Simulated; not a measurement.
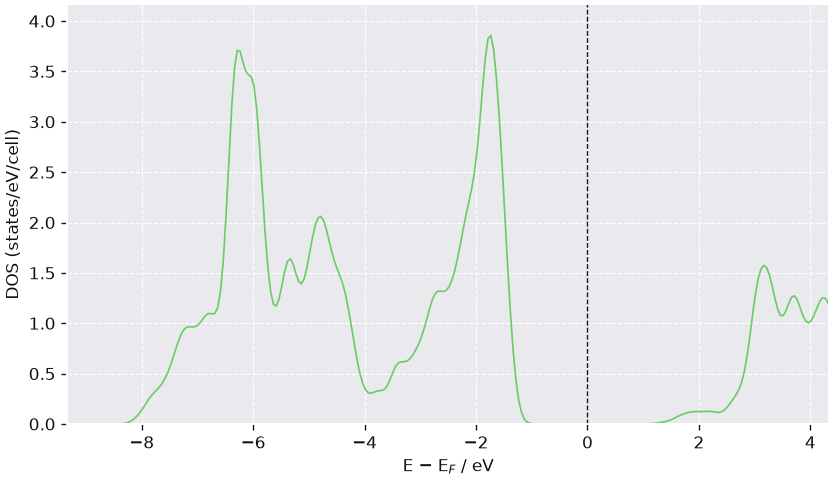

Density of states of BaO₂, space group I4/mmm, 3 atoms in the cell, hydrostatic strain −6.0%. Computed with an electronic-structure code: DFT, r2SCAN, plane waves, PAW, no spin polarisation, 10×10×10 k mesh, 500 eV cutoff. Energies are counted from the Fermi level, put mid-gap where there is a gap. The curve is built from the levels of the k mesh with Gaussians 0.3 eV wide, which also blur the band edges.

There is a gap; over the k points computed it is 2.67 eV (direct among those points). The upper group of valence states starts about 6.8 eV under the valence-band top (which lies at −1.3 eV on this axis), with a gap beneath it; it holds about 10 electrons a cell.

The cell is at 22 GPa in this functional.

Run time: a run of the r2SCAN single point behind this (3 atoms in its input) needed 8.1 s of wall time on 4 threads of Arm Neoverse V2, with a peak memory of 0.47 GiB. The host was shared, so the time is rough. The program was a development build.
